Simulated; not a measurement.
```
Al Pt
1.0
     3.09155    0.00000    0.00000
     0.00000    3.09155    0.00000
     0.00000    0.00000    3.09155
Al Pt
1 1
Cartesian
  0.0000 0.0000 0.0000
  1.5458 1.5458 1.5458
```

Space group Pm-3m. The cell comes from a database of computed structures, not from a measurement.

Level of theory: DFT PBE, scalar-relativistic, plane waves, PAW.

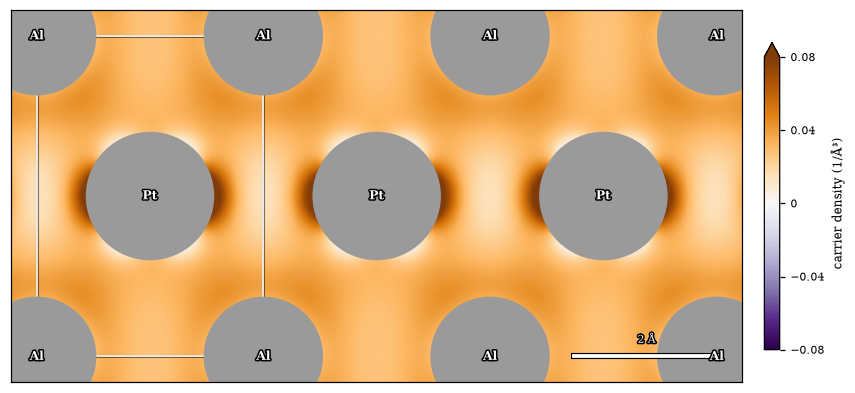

AlPt. Where the hole sits when 0.1 electron is taken from the 2-atom cell of the calculation (uniform compensating background, atoms fixed); the change of density for each carrier, counted positive where the carrier is: a map on the (011) plane of the conventional cell, with grey discs over the atomic cores. Cores are masked to 0.8 Å (Al) and 0.9 Å (Pt).

Core electrons are frozen (PAW), so the fields are smoothed inside the atomic spheres.

Describe the change of density.

Answer. Summed over atomic cells sized by the Bader volumes, the hole divides as Pt about 80 % and Al about 20 %; these cells fill 20 % (Al) and 80 % (Pt) of the volume.
Over the whole cell, outside the cores, it is densest at the edge of the masked core of Pt.
The counter-flow of charge adds up to under 0.1 e for each carrier.
These are shares of the net change, screening included; the states that take the carrier can be more concentrated.

Timing: of two timed runs behind this (inputs of 2 atoms), the shorter took 7 s of wall time and the longer 7.1 s, on 2 threads of Arm Neoverse V1. Launch command: `dft run input.yaml --threads 2 --pin off --max-ram 5120MiB --backend cpu --events-out ev --progress --plain --runs-dir out`. The hosts were shared with other jobs. The program was a development build.
